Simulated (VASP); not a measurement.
System: NbInS₂, space group P-6m2 (No. 187).

Starting cell:
```yaml
crystal:
  lattice:
    - [3.33886, 0.00000, 0.00000]
    - [-1.66943, 2.89154, 0.00000]
    - [0.00000, 0.00000, 8.74561]
  atoms:
    - { symbol: In, position: [0.33333, 0.66667, 0.00000] }
    - { symbol: Nb, position: [0.66667, 0.33333, 0.50000] }
    - { symbol: S, position: [0.33333, 0.66667, 0.32105] }
    - { symbol: S, position: [0.33333, 0.66667, 0.67895] }
```

Method: plane-wave DFT, no spin polarisation; energies at scaled volumes of the given cell, shape and fractions fixed, counted from the fit's minimum, third-order Birch-Murnaghan fit (VASP 6.6.1). Level: PBE.

k mesh 9×9×3; occupations Fermi–Dirac; smearing width 0.05 eV; potentials VASP PAW PBE potentials, recommended; wave cutoff 520 eV.

Predict the energy and pressure against volume. The volume takes the values 19.84, 20.26, 20.69, 21.11, 21.53, 21.95, 22.38 Å³/atom.

A third-order Birch–Murnaghan fit gives V0 = 21.12 Å³/atom, B0 = 87.2 GPa and B′ = 4.1. The energy is 23.32 meV/atom at volume 19.84 Å³/atom and 18.47 meV/atom at 22.38 Å³/atom; the lowest computed point is at volume 21.11 Å³/atom (0.00 meV/atom). The pressure falls from 6.11 GPa at volume 19.84 Å³/atom to −4.55 GPa at 22.38 Å³/atom, and changes sign near 21.10 Å³/atom.

```csv
volume (Å³/atom),energy (meV/atom),pressure (GPa)
19.84,23.32,6.11
20.26,10.07,3.84
20.69,2.48,1.80
21.11,0.00,-0.03
21.53,2.13,-1.69
21.95,8.42,-3.19
22.38,18.47,-4.55
```

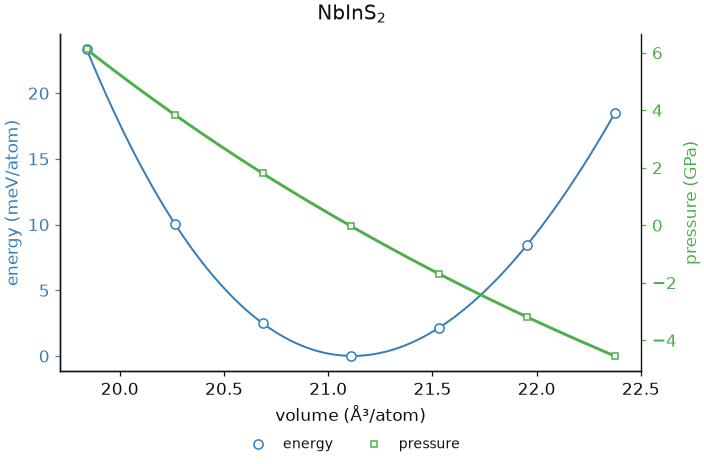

Limits of the calculation: the atomic fractions, and in a volume scan the shape, are frozen while scaling, which makes layered, chain and framework solids too stiff.

Wall times with 4 atoms in the input: PBE equation of state (7 runs), 32 s to 5.8 min each; PBE single point, 57 s. They ran on one MPI rank of Intel Xeon 6975P-C (Granite Rapids). Launch command: `mpirun -np 1 vasp_std > vasp.out`. Each time covers all that its run computed. The hosts were shared with other jobs.
